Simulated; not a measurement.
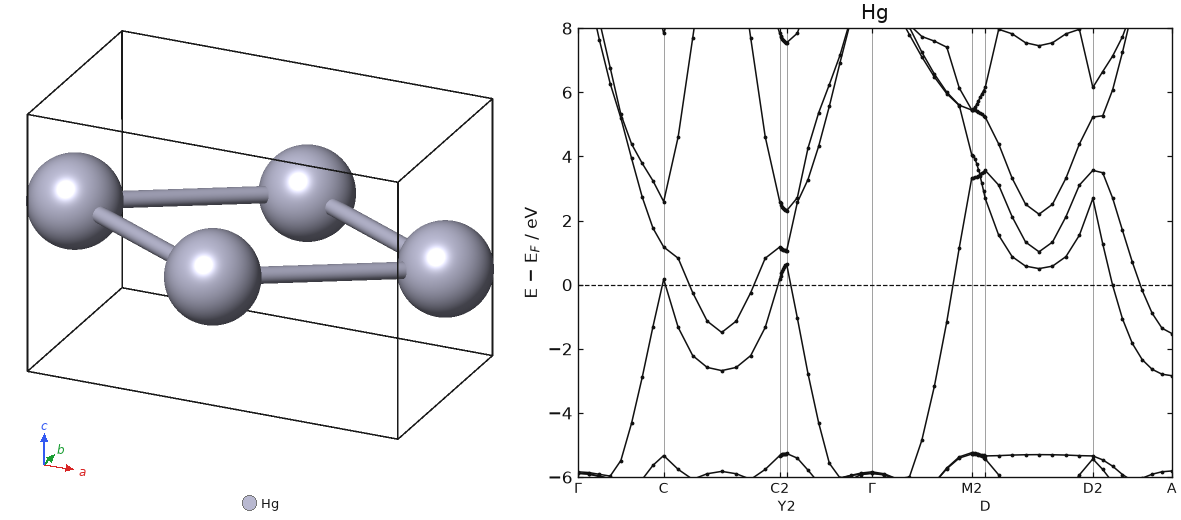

Describe the figure.

Band structure of Hg, space group C2/m, 1 atom in the cell, beside the structure. Level of theory: DFT, PBE, all-electron PAW with datasets made for the crystal, scalar-relativistic, no spin polarisation, 11×11×11 k mesh. Energies are counted from the Fermi level. The path runs straight from each named point to the next.

A metal: 2 bands cross the Fermi level along this path. Bands cross the Fermi level on Γ–C, C–C2, Y2–Γ, Γ–M2 and D2–A, and not on C2–Y2, M2–D and D–D2. At Y2 the nearest levels lie 5.27 eV below and 0.64 eV above the Fermi level.

Spin-orbit coupling is left out, which matters for Hg.

The run behind this needed 13 s of wall time on one thread (processor not recorded). The program was a development build.
